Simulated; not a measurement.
SiO2

The calculation's input:

```
crystal:
  lattice:
    - [4.1551517022, 0.0, 0.0]
    - [0.0, 4.1551517022, 0.0]
    - [0.0, 0.0, 2.6613102772]
  atoms:
    - { symbol: Si, position: [0.5, 0.5, 0.5] }
    - { symbol: Si, position: [0.0, 0.0, 0.0] }
    - { symbol: O, position: [0.6462655128, 0.742585086, 0.0] }
    - { symbol: O, position: [0.1462655128, 0.757414914, 0.5] }
    - { symbol: O, position: [0.3537344872, 0.257414914, 0.0] }
    - { symbol: O, position: [0.8537344872, 0.242585086, 0.5] }
basis:
  ecutwfc: 520.0
kpoints:
  mp_grid: { grid: [6, 6, 8] }
hamiltonian:
  xc: lda
  pseudopotentials: { kind: paw, paw: { folder: soft_1 } }
scf:
  occupations: { method: gaussian, width: 0.05 }
output:
  forces: true
  stress: true
  eigenvalues: true
  write_density: true
  write_potential: true
  elf: true
  volumetric_format: npy
```

Run with:

```sh
dft run input.yaml --threads 2 --pin off --max-ram 4096MiB --backend cpu --events-out ev --progress --plain --runs-dir out
```

Below, planes, directions and counts refer to the conventional cell (a = 4.16 Å, b = 4.16 Å, c = 2.66 Å, α = 90.00°, β = 90.00°, γ = 90.00°).

Space group Pnnm; a point of a scan over the structure, not its minimum; a structure from a database of computed crystals, not necessarily the ambient phase; changed on purpose from its base cell (mode 4 frozen in at -0.283 Å, normal strain along y +0.0000); not relaxed (largest force 1.5 eV/Å); computed pressure about −6 GPa in this cell; PAW files of the earlier set (soft_1).

All numbers below come from DFT LDA, scalar-relativistic, plane waves, PAW.

Core electrons are frozen (PAW), and the valence fields are smoothed inside the atomic spheres.

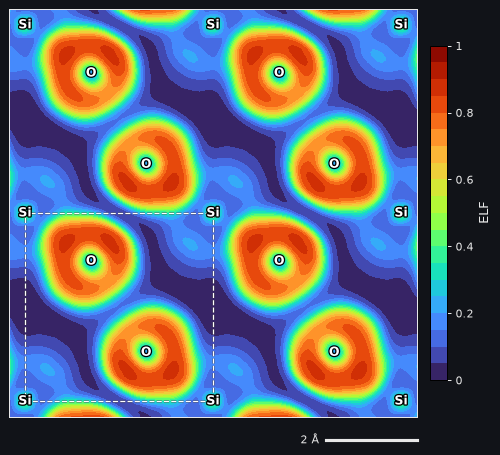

Figure 1. Electron localisation function on the (001) plane of the conventional cell.

Q: Read the bonding off the picture.

A: The section cuts through Si and O sites.
Si–O (1.82 Å): the ELF peaks at about 0.85 between the atoms.

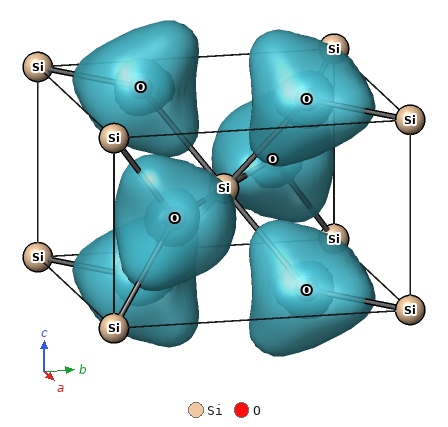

Figure 2. Isosurface of the electron localisation function at 0.7 (cyan), seen slightly off an axis. Only the valence region is drawn (cores and ρ < 0.01 e/Å³ removed). Sticks mark near contacts.

Q: What do the ELF domains correspond to?

A: The surface consists of four regions on O in which the atom's valence shell and bonds are merged, counted in one cell of 6 atoms. Regions shared between cells count once.


Si–O (1.78 Å): the ELF peaks at about 0.85 between the atoms.

Q: Metal or insulator at this level of theory?

A: It is gapped, with a Kohn–Sham gap of 5.7 eV on the k-point mesh (the band edges may lie off the mesh, which would make the gap smaller).

Run time: the LDA single point behind this (6 atoms in its input) took 7.5 s of wall time on 2 threads of Arm Neoverse N1, with a peak memory of 0.35 GiB. The host was shared, and the program was a development build.
